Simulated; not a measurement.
Read the following structure.

Space group P-3m1 (No. 164). a = 3.752 Å, b = 3.752 Å, c = 4.674 Å, α = 90.00°, β = 90.00°, γ = 120.00°
```
atom  site  symmetry       x       y       z
  Pt    1a      -3m.  0.0000  0.0000  0.0000
  Se    2d       3m.  0.3333  0.6667  0.2729
```

Q: Work out the structure from the coordinates.

A: Formula: PtSe2. The symmetry is that of P-3m1 (No. 164), on a primitive hexagonal lattice. In terms of structure types, this is cadmium iodide (CdI₂, 1T) type. Atoms per cell: 3 (1 Pt, 2 Se). The polyhedra are PtSe6 octahedra; they share edges. Each Pt atom is coordinated by six Se in a distorted octahedral arrangement at 2.51 Å. Se is linked to three Pt in a trigonal pyramidal arrangement at 2.51 Å. The contacts within bonding distance build PtSe2 layers parallel to (001).

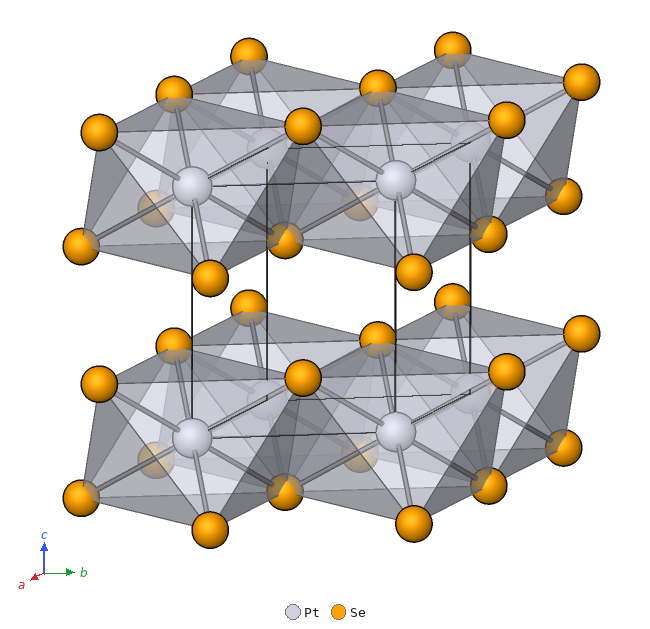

The figure gives a polyhedral picture of the atoms, viewed slightly off an axis. The conventional unit cell is outlined; an atom on or near a face, edge or corner is repeated at each equivalent position. A few atoms beyond the faces are included.

Provenance: a structure as deposited in the Crystallography Open Database. It was relaxed with DFT PBE+D3(BJ), scalar-relativistic, plane waves, PAW under a constraint or pressure on the cell, so some stress remains.

Cost: the PBE+D3(BJ) cell relaxation behind this (3 atoms in its input) needed 86 s of wall time on one thread of Intel Xeon Platinum 8488C (Sapphire Rapids), with a peak memory of 0.58 GiB. The command was `dft run input.yaml --threads 1 --pin off --max-ram 3072MiB --backend cpu --events-out ev --progress --plain --runs-dir out`. The host was shared with other jobs. The program was a development build.
